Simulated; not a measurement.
**Ti$_{3}$AlC: single-point calculation**

The run: single-point calculation of Ti$_{3}$AlC (Pm-3m, 5 atoms in the cell). Method and program: DFT PBE, scalar-relativistic, plane waves, PAW.

The structure derives from a Materials Project entry. It belongs to a series of runs on one base structure; here: input fault: fixed occupations on a metal.

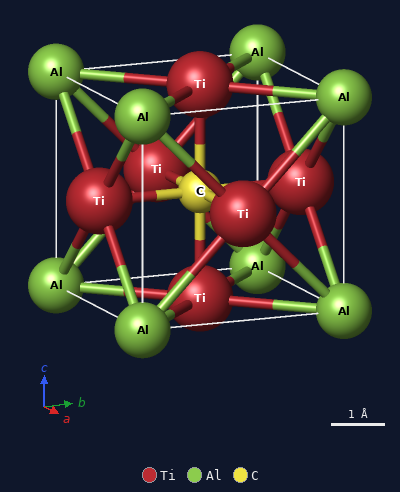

The input geometry (ball-and-stick view of the cell of the calculation, seen slightly off an axis).

The input:
```yaml
crystal:
  lattice:
    - [4.16993733, 0.0, 0.0]
    - [0.0, 4.16993733, 0.0]
    - [0.0, 0.0, 4.16993733]
  atoms:
    - { symbol: Ti, position: [0.5, 0.5, 0.0] }
    - { symbol: Ti, position: [0.5, 0.0, 0.5] }
    - { symbol: Ti, position: [0.0, 0.5, 0.5] }
    - { symbol: Al, position: [0.0, 0.0, 0.0] }
    - { symbol: C, position: [0.5, 0.5, 0.5] }
basis:
  ecutwfc: 420
kpoints:
  mp_grid: { grid: [8, 8, 8] }
hamiltonian:
  xc: pbe
scf:
  occupations: { method: fixed }
output:
  forces: true
  stress: true
  eigenvalues: true
```

Machine: 1 thread of Intel Xeon @ 2.50GHz (Skylake/Cascade Lake), 189 GiB of memory available, shared host.

Run as:
```bash
dft run input.yaml --threads 1 --pin off --max-ram 2560MiB --backend cpu --events-out ev --progress --plain --runs-dir out
```

The program's output:
```
Error: inconsistent input (scf.occupations.method, magnetization): a σ = 0 step fill (method: fixed, or a smearing width below the step floor) cannot realise an odd electron count (43) without a locked total moment — the per-k integer fill puts the same N_el/2 bands in each spin channel; set magnetization.spin_polarized: true with magnetization.spin_locking.lock_magnetization: hard and an odd magnetization.initial_magnetization (the unpaired electron then fills one channel), or use a smearing method with a finite width, such as fermi_dirac
```

Outcome:

- outcome: refused by the program
- space group (tolerance 0.01 Å): Pm-3m (221)

The program refused the input: “inconsistent input (scf.occupations.method, magnetization): a σ = 0 step fill (method: fixed, or a smearing width below the step floor) cannot realise an odd electron count (43) without a locked total moment — the per-k integer fill puts the same N_el/2 bands in each spin channel …”

Time and hardware: the PBE single point behind this (5 atoms in its input) lasted 0.25 s of wall time on one thread of Intel Xeon at 2.5 GHz (Skylake/Cascade Lake). The machine was shared with other jobs. The program was a development build.
